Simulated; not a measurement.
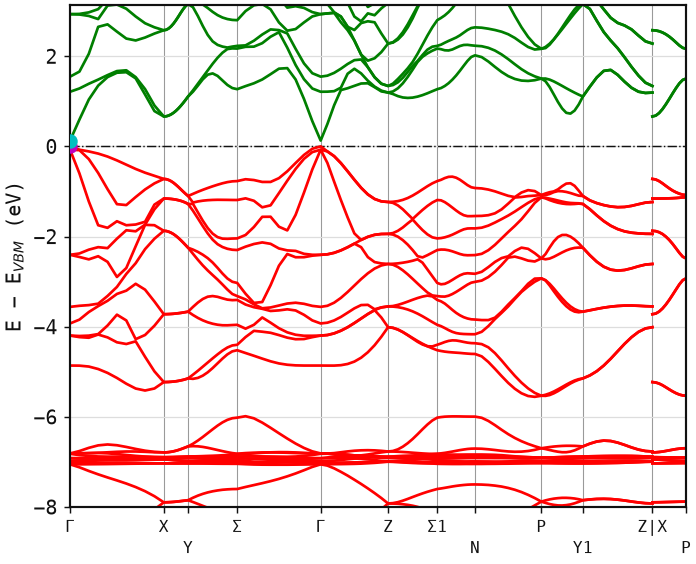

Band structure of chalcopyrite-type ZnGeAs2, space group I-42d, 8 atoms in the primitive cell (a = 5.670 Å, c = 11.150 Å (tetragonal axes)). LDA, built-in PAW, no spin polarisation, no spin-orbit coupling, 7×7×7 k mesh, 420 eV cutoff. Energies are counted from the top of the valence band.

A semiconductor. The gap along this path is 0.13 eV and direct: both edges lie at Γ. The top valence level at Γ is a single band, not degenerate (spin aside). The next level lies only 0.07 eV lower. The top valence band spans 1.3 eV and the lowest conduction band 1.9 eV. The direct gaps are 2.21 eV at Y1, 0.13 eV at Γ and 2.21 eV at Y.

Spin-orbit coupling is left out, which matters for As and Ge. The PAW data sets were made with another functional. LDA, GGA and most meta-GGA functionals understate gaps. In reduced coordinates of the cell that was run, X is (0.5, −0.5, 0), Y is (0.5, −0.5, 0.129), Σ is (0.315, −0.315, 0.315), Z is (0.5, 0.5, −0.5), Σ1 is (0.685, 0.315, −0.315), N is (0.5, 0, 0), P is (0.75, −0.25, −0.25) and Y1 is (0.871, 0.129, −0.5).

Run time: the LDA band structure behind this (8 atoms in its input) took 15 s of wall time on 4 threads of AMD EPYC 9R45 (Zen 5), with a peak memory of 1.4 GiB. The host was shared, so the time is rough. The program was a development build.
